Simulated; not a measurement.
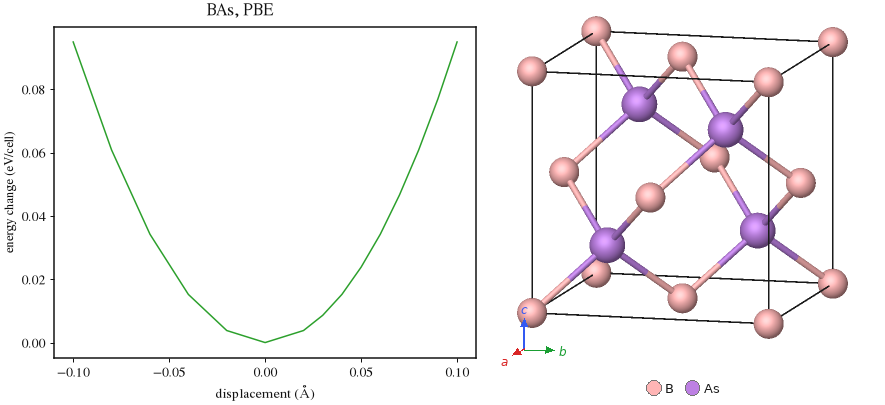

The figure shows the energy change against displacement for BAs, space group F-43m (No. 216). The cell is drawn beside the plot.

The given structure:
```
CELL_PARAMETERS angstrom
4.80882 0.00000 0.00000
0.00000 -4.80882 0.00000
0.00000 0.00000 -4.80882
ATOMIC_POSITIONS crystal
B 0.00000 0.00000 0.00000
B 0.50000 0.50000 0.00000
B 0.50000 0.00000 0.50000
B 0.00000 0.50000 0.50000
As 0.75000 0.75000 0.75000
As 0.25000 0.25000 0.75000
As 0.25000 0.75000 0.25000
As 0.75000 0.25000 0.25000
```

Computed with an electronic-structure code: one atom of a crystal moved along a line, all else fixed, by plane-wave density functional theory with PAW datasets, free energies less that of the undisturbed cell, pressure positive in compression; scalar-relativistic. Level: PBE, no spin polarisation.

- wave cutoff: 420 eV
- k mesh: 6×6×6
- occupations: Gaussian
- smearing width: 0.05 eV
- k shift: (0, 0, 0) (mesh steps)
- start: relaxed
- moved atom: 5
- direction: (0, 1, 0) (Cartesian unit vector)

The points at displacement −0.08, −0.04, 0.02, 0.06 and 0.1 follow from computed ones by symmetry.

From this curve and the settings, what does the calculation give for the force along the direction (sum over moved atoms), pressure and gap on the k mesh at the same points?

The force along the direction (sum over moved atoms) falls from 1.89 eV/Å at displacement −0.10 Å to −1.89 eV/Å at 0.10 Å, and changes sign near 0.00 Å. The pressure goes from 0.237 GPa at displacement −0.10 Å to 0.237 GPa at 0.10 Å, not monotonically, with a low of 0.041 GPa at 0.00 Å. The gap on the k mesh stays open and runs from 1.021 eV at displacement −0.10 Å to 1.021 eV at 0.10 Å, with its largest value, 1.212 eV, at 0.00 Å.

| displacement (Å) | force along the direction (sum over moved atoms) (eV/Å) | pressure (GPa) | gap on the k mesh (eV) |
| --- | --- | --- | --- |
| −0.10 | 1.89 | 0.237 | 1.021 |
| −0.08 | 1.52 | 0.166 | 1.062 |
| −0.06 | 1.14 | 0.111 | 1.101 |
| −0.04 | 0.76 | 0.072 | 1.140 |
| −0.02 | 0.38 | 0.049 | 1.177 |
| 0.00 | 0.00 | 0.041 | 1.212 |
| 0.02 | −0.38 | 0.049 | 1.177 |
| 0.03 | −0.57 | 0.059 | 1.159 |
| 0.04 | −0.76 | 0.072 | 1.140 |
| 0.05 | −0.95 | 0.090 | 1.121 |
| 0.06 | −1.14 | 0.111 | 1.101 |
| 0.07 | −1.33 | 0.137 | 1.082 |
| 0.08 | −1.52 | 0.166 | 1.062 |
| 0.09 | −1.71 | 0.199 | 1.042 |
| 0.10 | −1.89 | 0.237 | 1.021 |

Timing: 10 of the runs behind this (PBE single point; inputs of 8 atoms) took 3.8 to 13 s of wall time each (median 9.8 s), on one thread of Intel Xeon 6975P-C (Granite Rapids). Launch command: `dft run input.yaml --threads 1 --pin off --max-ram 2560MiB --backend cpu --events-out ev --progress --plain --runs-dir out`. The hosts were shared, and the program was a development build.
